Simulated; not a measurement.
**GaAs: 5 runs along one coordinate**

System: GaAs (4 atoms in the cell).
Method: DFT PBE, scalar-relativistic, plane waves, PAW, PAW set soft_1, no spin polarisation.

The 5 runs differ only in the geometry, by a strain of the cell at fixed fractional positions. Against run 3, the strain is εxx = η and εyy = η. The structure derives from a Materials Project entry.

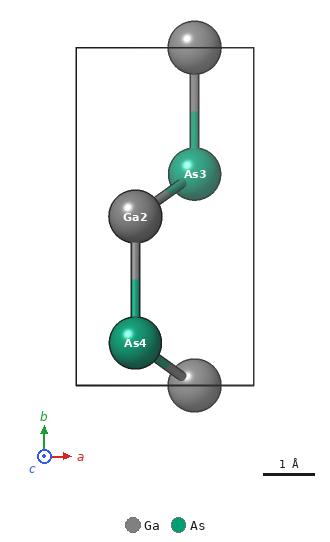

Figure 1. The structure of run 3 (ball-and-stick view of the cell of the calculation, set on other vectors, along the c axis; atoms are numbered from 1 in the order of the input).

**Input of run 3**
```yaml
crystal:
  lattice:
    - [4.0495347715, 0.0, 0.0]
    - [-2.0247673858, 3.5069999856, 0.0]
    - [0.0, 0.0, 6.6734502106]
  atoms:
    - { symbol: Ga, position: [0.2953042735, 0.6666666667, 0.9999082722] }
    - { symbol: Ga, position: [0.7046957265, 0.3333333333, 0.4999082722] }
    - { symbol: As, position: [0.3693878997, 0.6666666667, 0.3740917278] }
    - { symbol: As, position: [0.6306121003, 0.3333333333, 0.8740917278] }
basis:
  ecutwfc: 420
kpoints:
  mp_grid: { grid: [9, 9, 6] }
hamiltonian:
  xc: pbe
  pseudopotentials: { kind: paw, paw: { folder: soft_1 } }
scf:
  occupations: { method: gaussian, width: 0.03 }
output:
  forces: true
  stress: true
  eigenvalues: true
```

Command:
```bash
dft run input.yaml --threads 1 --pin off --max-ram 2048MiB --backend cpu --events-out ev --progress --plain --runs-dir out
```

Run 2 differs from it as follows:
```diff
-    - [4.0495347715, 0.0, 0.0]
-    - [-2.0247673858, 3.5069999856, 0.0]
+    - [3.9685440761, 0.0, 0.0]
+    - [-1.9842720381, 3.4368599859, 0.0]
```

**Results, with one run withheld**

```tsv
run	strain parameter η (%)	free energy per atom, from the lowest run given (meV)	pressure (GPa)	gap on the mesh (eV)
1	−4.0000	45.78	6.08	0.57
2	−2.0000	?	?	?
3	0.0000	0.00	−0.15	0.14
4	2.0000	9.15	−2.26	0.07
5	4.0000	34.39	−3.93	0.06
```

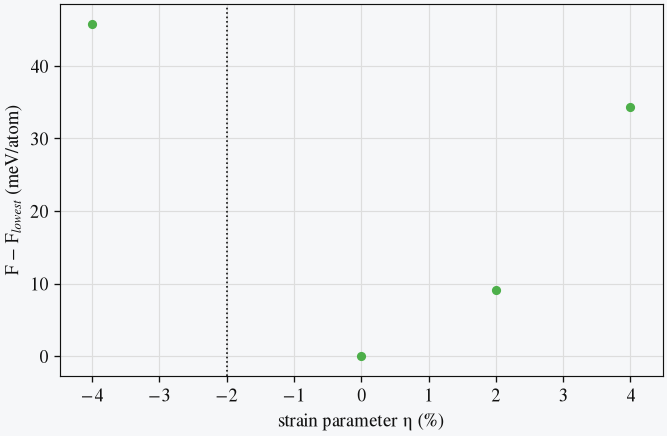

Figure 2. Free energy per atom of the runs given; the dotted line marks run 2.

Fit the runs given and predict run 2.

A quadratic polynomial in the coordinate, fitted to the 4 runs given, misses them by at most 1.15 meV per atom. With x = η − 0.5000, it reads F = 0.80152 + 1.1085 x + 2.4604 x² (meV per atom). At run 2 it gives 13.41 meV per atom, and the run itself gives 10.72. The fit has its minimum at η = 0.2747 %. The gap on the mesh goes, without turning, from 0.57 eV in run 1 to 0.06 eV in run 5; run 2 has 0.37 eV. These are gaps of this functional on this mesh, which can miss the band edges; they aren't the measured gap.

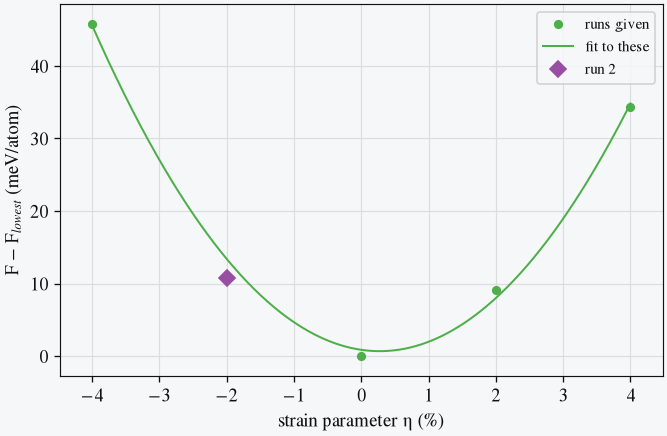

Figure 3. The fit and the withheld run.

**Output, shortened to warnings, some set-up lines, iterations and results (run 2)**
```
Basis set: ecut = 420 eV, 1775 PW (Γ), exchange–correlation on 54×54×90 points (8 copies of the dense FFT grid, shifted against one another)
Symmetry: 2 space group operations
k-points: 164 of 486 (time reversal used)
Initial density: superposition of atomic densities (chi_scale 0.1, normalization cell, long waves kept (reshape's long-wave potential 0.00 eV rms))
[...]
SCF iter   1: F=—  HF=-17279.790944 eV  |F-HF|=—  |Δ(HF+E_count)|=         —  Δρ=4.35e-2  dr2=9.59e-1  ethr=3.10e-3  ⟨swp⟩=6.1  Hψ=20999  notcnv=0
SCF iter   2: F=—  HF=-17279.677686 eV  |F-HF|=—  |Δ(HF+E_count)|=   1.13e-1  Δρ=2.37e-2  dr2=3.41e-1  ethr=1.71e-3  ⟨swp⟩=2.0  Hψ=7638  notcnv=0  defer=234
SCF iter   3: F=—  HF=-17279.621289 eV  |F-HF|=—  |Δ(HF+E_count)|=   5.64e-2  Δρ=3.57e-3  dr2=1.38e-2  ethr=6.09e-4  ⟨swp⟩=3.0  Hψ=9044  notcnv=0  defer=70
SCF iter   4: F=—  HF=-17279.611780 eV  |F-HF|=—  |Δ(HF+E_count)|=   9.51e-3  Δρ=2.06e-3  dr2=3.83e-3  ethr=2.46e-5  ⟨swp⟩=2.0  Hψ=9044  notcnv=0  defer=70
SCF iter   5: F=—  HF=-17279.615014 eV  |F-HF|=—  |Δ(HF+E_count)|=   3.23e-3  Δρ=6.12e-4  dr2=3.29e-4  ethr=6.84e-6  ⟨swp⟩=2.0  Hψ=7404  notcnv=0  defer=70
SCF iter   6: F=—  HF=-17279.615358 eV  |F-HF|=—  |Δ(HF+E_count)|=   3.43e-4  Δρ=8.82e-5  dr2=9.26e-6  ethr=5.87e-7  ⟨swp⟩=2.0  Hψ=8404  notcnv=0  defer=70
SCF iter   7: F=—  HF=-17279.615378 eV  |F-HF|=—  |Δ(HF+E_count)|=   2.04e-5  Δρ=3.81e-5  dr2=1.47e-6  ethr=1.65e-8  ⟨swp⟩=2.0  Hψ=9952  notcnv=0  defer=70
SCF iter   8: F=—  HF=-17279.615377 eV  |F-HF|=—  |Δ(HF+E_count)|=   7.74e-7  Δρ=2.31e-5  dr2=3.95e-7  ethr=2.63e-9  ⟨swp⟩=2.0  Hψ=9935  notcnv=0  defer=70
SCF iter   9: F=-17279.615378 eV  HF=-17279.615378 eV  |F-HF|=2.32e-8  |Δ(HF+E_count)|=   8.21e-7  Δρ=3.66e-6  dr2=1.12e-8  ethr=1.79e-10  ⟨swp⟩=5.2  Hψ=24585  notcnv=0
SCF 1 converged in 9 iterations: F = -17279.615378 eV  dr2 = 1.12e-8
SCF converged after 9 iterations
Free energy (F): -17279.615378 eV
Harris-Foulkes:  -17279.615378 eV  (|F-HF|=2.32e-8)
Internal energy: -17279.615378 eV  (E = F + TS)
E sigma→0 (E₀):  -17279.615378 eV
Fermi energy:    8.167313 eV
--- Per-component energies (eV) ---
  E_band       = -643.155758
  E_kinetic    = 419.323543
  E_local      = -7340.121844  (includes V_loc(G=0)·N_el)
  E_nonlocal   = -972.605652
  E_hartree    = 4274.097823
  E_xc         = -267.706676
  E_vxc        = -259.790194  (∫ρ·V_xc dr)
  E_paw        = -8009.654002  (= ΣΔE_a)
  E_vpaw       = -1038.160552  (= ΣTr[D̂ρ^β])
  E_aug_tail   = -0.000446  (compensation charges beyond the density's cutoff)
  E_ewald      = -5382.948124
  E_smearing   = -0.000000  (= −TS)
  E_closure    = -0.000000  (closes the sum)
  Σ components = -17279.615378   (vs F -17279.615378, Δ=0.00e0)
--- Forces (eV/Å), atoms counted from 1 ---
  atom   1  Ga     0.14117429     0.01500389     0.24128738
  atom   2  Ga    -0.14117429    -0.01500389     0.24128738
  atom   3  As    -0.12487271     0.00410890    -0.24130224
  atom   4  As     0.12487271    -0.00410890    -0.24130224
  max |Σ_I F_I| component: 2.97e-5 eV/Å
--- Stress (GPa, compression-positive) ---
        3.684558      -0.393921      -0.000000
       -0.393921       3.941386       0.000000
       -0.000000       0.000000       0.180830
  P = ⅓ Tr σ = 2.6023 GPa (26.023 kbar)
```

Cost: 4 timed runs behind this (PBE single point; inputs of 4 atoms) took 21 to 23 s of wall time each, on one thread of Intel Xeon 6975P-C (Granite Rapids). The hosts were shared, and the program was a development build.
